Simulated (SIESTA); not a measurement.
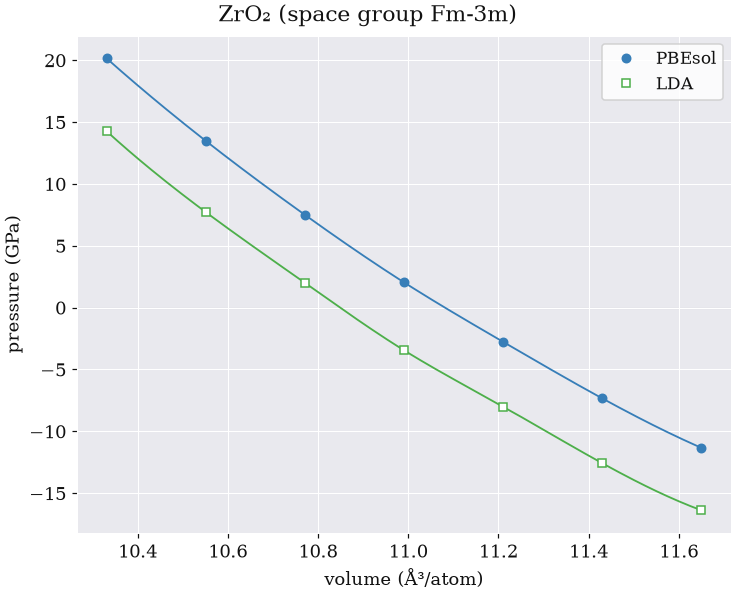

How it was computed, with SIESTA 5.4.2: DFT in numerical atomic orbitals with pseudopotentials, no spin polarisation; energies at scaled volumes of the given cell, shape and fractions fixed, counted from the fit's minimum, third-order Birch-Murnaghan fit. All runs: no spin polarisation.

- k mesh: 9×9×9
- occupations: Fermi–Dirac
- smearing width: 0.05 eV
- potentials: PseudoDojo 0.4 standard, converted to PSML, two zetas on semicore shells

Figure. Pressure against volume, with one curve for each functional, for ZrO₂ (space group Fm-3m).

The fitted equilibrium volumes, smallest first, are LDA 10.847, PBEsol 11.080 Å³/atom. The fitted bulk moduli, smallest first, are PBEsol 249.9, LDA 265.0 GPa. For PBEsol, the pressure falls from 20.15 GPa at volume 10.33 Å³/atom to −11.34 GPa at 11.65 Å³/atom, and changes sign near 11.08 Å³/atom. For LDA, the pressure falls from 14.26 GPa at volume 10.33 Å³/atom to −16.39 GPa at 11.65 Å³/atom, and changes sign near 10.85 Å³/atom.

Limits of the calculation: mulliken charges mean little with such far-reaching orbitals.

Wall time of the runs with 3 atoms in the input: LDA single point (7 runs), 92 s to 1.7 min each; PBEsol single point (7 runs), 92 s to 1.8 min each; LDA equation of state, 11 min; PBEsol equation of state, 12 min. They ran on one thread of AMD EPYC 7R43 (Zen 3). Each time covers all that its run computed. The hosts were shared with other jobs, which can slow a run.
